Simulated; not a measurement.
System: HfZr5Si6O24 (cell with a defect).

Input

```
crystal:
  lattice:
    - [-6.6161707342, 0.0, 0.0]
    - [0.0, 6.6161707342, 0.0]
    - [3.3080853671, -3.3080853671, -8.9654080826]
  atoms:
    - { symbol: Hf, position: [0.3333333333, 0.3333333333, 0.6666666667] }
    - { symbol: Zr, position: [0.6666666667, 0.6666666667, 0.3333333333] }
    - { symbol: Zr, position: [0.0, 0.0, 1.0] }
    - { symbol: Zr, position: [0.25, 0.75, 0.5] }
    - { symbol: Zr, position: [0.5833333333, 0.0833333333, 0.1666666667] }
    - { symbol: Zr, position: [0.9166666667, 0.4166666667, 0.8333333333] }
    - { symbol: Si, position: [0.8333333333, 0.8333333333, 0.6666666667] }
    - { symbol: Si, position: [0.1666666667, 0.1666666667, 0.3333333333] }
    - { symbol: Si, position: [0.5, 0.5, 1.0] }
    - { symbol: Si, position: [0.75, 0.25, 0.5] }
    - { symbol: Si, position: [0.0833333333, 0.5833333333, 0.1666666667] }
    - { symbol: Si, position: [0.4166666667, 0.9166666667, 0.8333333333] }
    - { symbol: O, position: [0.8936737747, 0.7093029588, 0.7873475495] }
    - { symbol: O, position: [0.2270071081, 0.0426362922, 0.4540142161] }
    - { symbol: O, position: [0.5603404414, 0.3759696255, 0.1206808828] }
    - { symbol: O, position: [0.6259696255, 0.3103404414, 0.6206808828] }
    - { symbol: O, position: [0.9593029588, 0.6436737747, 0.2873475495] }
    - { symbol: O, position: [0.2926362922, 0.9770071081, 0.9540142161] }
    - { symbol: O, position: [0.9947112573, 0.3103404414, 0.6206808828] }
    - { symbol: O, position: [0.3280445906, 0.6436737747, 0.2873475495] }
    - { symbol: O, position: [0.661377924, 0.9770071081, 0.9540142161] }
    - { symbol: O, position: [0.2270071081, 0.411377924, 0.4540142161] }
    - { symbol: O, position: [0.5603404414, 0.7447112573, 0.1206808828] }
    - { symbol: O, position: [0.8936737747, 0.0780445906, 0.7873475495] }
    - { symbol: O, position: [0.9573637078, 0.7729928919, 0.5459857839] }
    - { symbol: O, position: [0.2906970412, 0.1063262253, 0.2126524505] }
    - { symbol: O, position: [0.6240303745, 0.4396595586, 0.8793191172] }
    - { symbol: O, position: [0.6896595586, 0.3740303745, 0.3793191172] }
    - { symbol: O, position: [0.0229928919, 0.7073637078, 0.0459857839] }
    - { symbol: O, position: [0.3563262253, 0.0406970412, 0.7126524505] }
    - { symbol: O, position: [0.6896595586, 0.0052887427, 0.3793191172] }
    - { symbol: O, position: [0.0229928919, 0.338622076, 0.0459857839] }
    - { symbol: O, position: [0.3563262253, 0.6719554094, 0.7126524505] }
    - { symbol: O, position: [0.9219554094, 0.1063262253, 0.2126524505] }
    - { symbol: O, position: [0.2552887427, 0.4396595586, 0.8793191172] }
    - { symbol: O, position: [0.588622076, 0.7729928919, 0.5459857839] }
  host:
    lattice:
      - [-3.3080853671, 3.3080853671, 2.9884693609]
      - [3.3080853671, -3.3080853671, 2.9884693609]
      - [3.3080853671, 3.3080853671, -2.9884693609]
    atoms:
      - { symbol: Zr, position: [0.0, 0.0, 0.0] }
      - { symbol: Zr, position: [0.75, 0.25, 0.5] }
      - { symbol: Si, position: [0.5, 0.5, 0.0] }
      - { symbol: Si, position: [0.25, 0.75, 0.5] }
      - { symbol: O, position: [0.1346078599, 0.3189786758, 0.8156291841] }
      - { symbol: O, position: [0.0689786758, 0.7533494917, 0.6843708159] }
      - { symbol: O, position: [0.0689786758, 0.3846078599, 0.3156291841] }
      - { symbol: O, position: [0.5033494917, 0.3189786758, 0.1843708159] }
      - { symbol: O, position: [0.6810213242, 0.4966505083, 0.8156291841] }
      - { symbol: O, position: [0.6153921401, 0.9310213242, 0.6843708159] }
      - { symbol: O, position: [0.2466505083, 0.9310213242, 0.3156291841] }
      - { symbol: O, position: [0.6810213242, 0.8653921401, 0.1843708159] }
basis:
  ecutwfc: 420
  xc_grid: 2
kpoints:
  mp_grid: { grid: [2, 2, 2], shift: [0.0, 0.0, 0.0] }
hamiltonian:
  xc: pbesol
scf:
  occupations: { method: gaussian, width: 0.02 }
output:
  forces: true
  stress: false
  eigenvalues: true
  charged_corrections: { defect_position: [0.33333333, 0.33333333, 0.66666667] }
  write_density: true
  write_potential: true
  elf: true
  volumetric_format: npy
relax:
  adjacent_minimum: "off"
  f_tol: 0.03
  max_steps: 40
```

Launched as:

```sh
dft run input.yaml --threads 8 --pin off --max-ram 16384MiB --backend cpu --events-out ev --progress --plain --runs-dir out
```

Theory: DFT PBEsol, scalar-relativistic, plane waves, PAW.

> What will maps of the valence pseudo-density and electron localisation function show?

Si–O (1.63 Å): ρ is about 1.2 e/Å³ halfway; the ELF peaks at about 0.85 between the atoms, as expected for a polar covalent bond.
Hf–O (2.26 Å): ρ at the midpoint is about 0.49 e/Å³; the ELF peaks at about 0.85 in the valence shell of O, 0.6 Å from its nucleus, and drops to about 0.15 between the two atoms: no shared electron pair shows on this line.
Zr–O (2.26 Å): the density is about 0.46 e/Å³ at the midpoint; the ELF peaks at about 0.85 in the valence shell of O, 0.7 Å from its nucleus, and drops to about 0.15 between the two atoms: no localised pair shows between them.

> Metal or insulator at this level of theory?

It is gapped, with a Kohn–Sham gap of 4.7 eV at the computed k-points (the band edges may lie off the mesh, which would make the gap smaller).

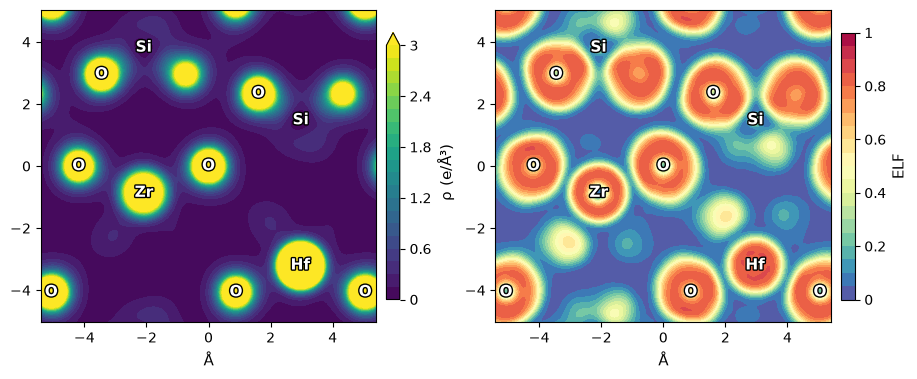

Computed valence pseudo-density and electron localisation function on the (110) plane of the calculation cell, in this order. Atoms just off the plane (O, 0.4 Å away) can leave unmarked features too.

The density is the valence pseudo-density of a PAW calculation; it isn't the true density close to the nuclei.

Timing: the PBEsol relaxation behind this (36 atoms in its input) took 10 s (wall time) on 8 threads of Arm Neoverse V1, with a peak memory of 1.5 GiB. The machine was shared, so the time is rough. The program was a development build.
